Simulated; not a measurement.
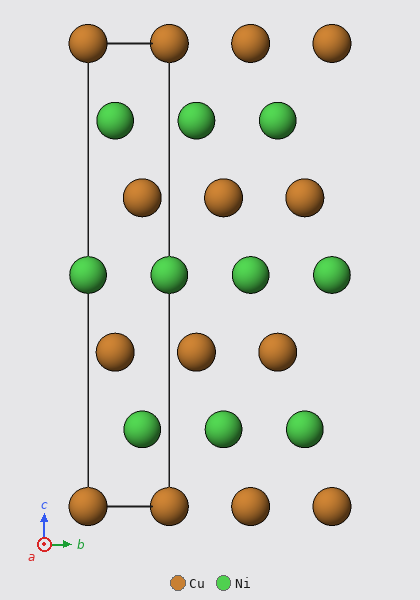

Projection along an edge of the hexagonal mesh, stacking direction c upwards. Every atom sits on one of the three columns of the mesh; call them A, B, C in the order in which they first turn up. The sequence starts with the first layer at or above the cell's origin.

System CuNi; source of the atomic positions: coordinates from a relaxation with DFT PBE+D3(BJ), scalar-relativistic, plane waves, PAW.

Q: Give the sequence of layers in one repeat, with element and column.

A: Cu(A) – Ni(B) – Cu(C) – Ni(A) – Cu(B) – Ni(C) (six layers in 12.22 Å).

Q: Taking all atoms as equal spheres, what packing is it?

A: As equal spheres, ABCABC: cubic close packing.

Heights of the layers:

```
layer  atoms (column)  height (Å)  to next (Å)
    1           Cu(A)        0.00         2.04
    2           Ni(B)        2.04         2.04
    3           Cu(C)        4.07         2.04
    4           Ni(A)        6.11         2.04
    5           Cu(B)        8.15         2.04
    6           Ni(C)       10.19         2.04
```

The PBE+D3(BJ) cell relaxation behind this (2 atoms in its input) needed 2.9 min (wall time) on one thread of Arm Neoverse V1. Launch command: `dft run input.yaml --threads 1 --pin off --max-ram 2560MiB --backend cpu --events-out ev --progress --plain --runs-dir out`. The host was shared, and the program was a development build.
